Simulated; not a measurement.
The input:

```
crystal:
  lattice:
    - [7.1401979597, 0.0, 0.0]
    - [0.0, 5.0488823963, 0.0]
    - [0.0, 0.0, 24.0279484698]
  atoms:
    - { symbol: In, position: [0.25, 0.5, 0.3329456116] }
    - { symbol: In, position: [0.75, 0.5, 0.3329456116] }
    - { symbol: "N", position: [0.5, 0.75, 0.3329456116] }
    - { symbol: "N", position: [0.0, 0.75, 0.3329456116] }
    - { symbol: In, position: [0.5, 0.0, 0.4072361609] }
    - { symbol: In, position: [0.0, 0.0, 0.4072361609] }
    - { symbol: "N", position: [0.75, 0.25, 0.4072361609] }
    - { symbol: "N", position: [0.25, 0.25, 0.4072361609] }
    - { symbol: In, position: [0.7523235995, 0.4924450969, 0.4851066203] }
    - { symbol: In, position: [0.2478639959, 0.5218873215, 0.4783742287] }
    - { symbol: "N", position: [-0.0030588118, 0.7554573675, 0.4842028868] }
    - { symbol: "N", position: [0.5032052012, 0.7452766692, 0.481692293] }
    - { symbol: In, position: [0.0033743964, 0.018626249, 0.557345998] }
    - { symbol: In, position: [0.4988885425, 0.0066884983, 0.5520196733] }
    - { symbol: "N", position: [0.256958923, 0.2746013871, 0.55387636] }
    - { symbol: "N", position: [0.7471253102, 0.2276146538, 0.5577751367] }
    - { symbol: O, position: [0.2524823196, 0.7563161073, 0.5948716668] }
    - { symbol: S, position: [0.2584115276, 0.4522078114, 0.6152621856] }
    - { symbol: O, position: [0.0718620503, 0.3902675131, 0.6398896202] }
basis:
  ecutwfc: 420
kpoints:
  mp_grid: { grid: [3, 4, 1] }
hamiltonian:
  xc: pbe
scf:
  occupations: { method: gaussian, width: 0.1 }
output:
  forces: true
  eigenvalues: true
  write_density: true
  volumetric_format: npy
efield:
  axis: 3
  dipole_correction: true
  ramp_width: 0.04
```

Launched with:
```bash
dft run input.yaml --threads 4 --pin off --max-ram 10240MiB --backend cpu --events-out ev --progress --plain --runs-dir out
```

What does the potential across the slab give for the band edges against vacuum?

From the vacuum level at the right face the ionisation potential is 6.14 eV and the electron affinity 5.63 eV; at the left face they are 4.84 and 4.33 eV. The slab's gap, their difference before rounding, is 0.51 eV. The vacuum level is 1.29 eV higher at the right than at the left, so the slab carries a dipole along its normal; the ramp in the vacuum, at or near the edge of the plot, is the dipole correction that keeps each side flat. The outermost atoms are 7.4 Å apart, which leaves 16.7 Å of vacuum in a cell 24.0 Å high.

The atoms aren't at rest in this cell (largest force 1.9 eV/Å), so the relaxed material can differ.

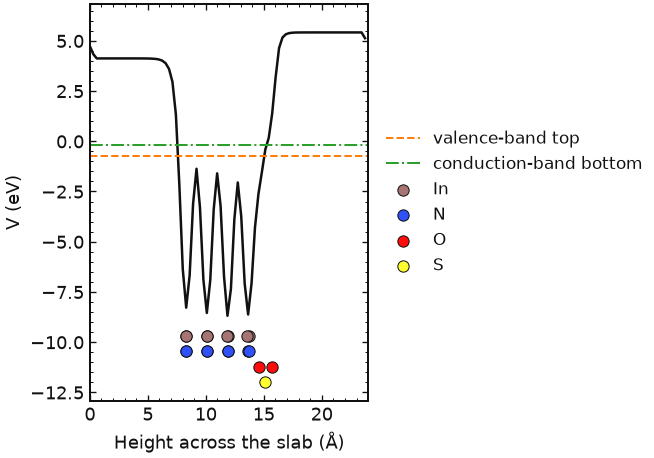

Plane-averaged electrostatic potential energy of an electron across the slab; circles at the bottom mark the heights of the atoms.

A run of the PBE single point behind this (19 atoms in its input) took 32 s of wall time on 4 threads of Arm Neoverse N1, with a peak memory of 1.9 GiB. The host was shared with other jobs. The program was a development build.
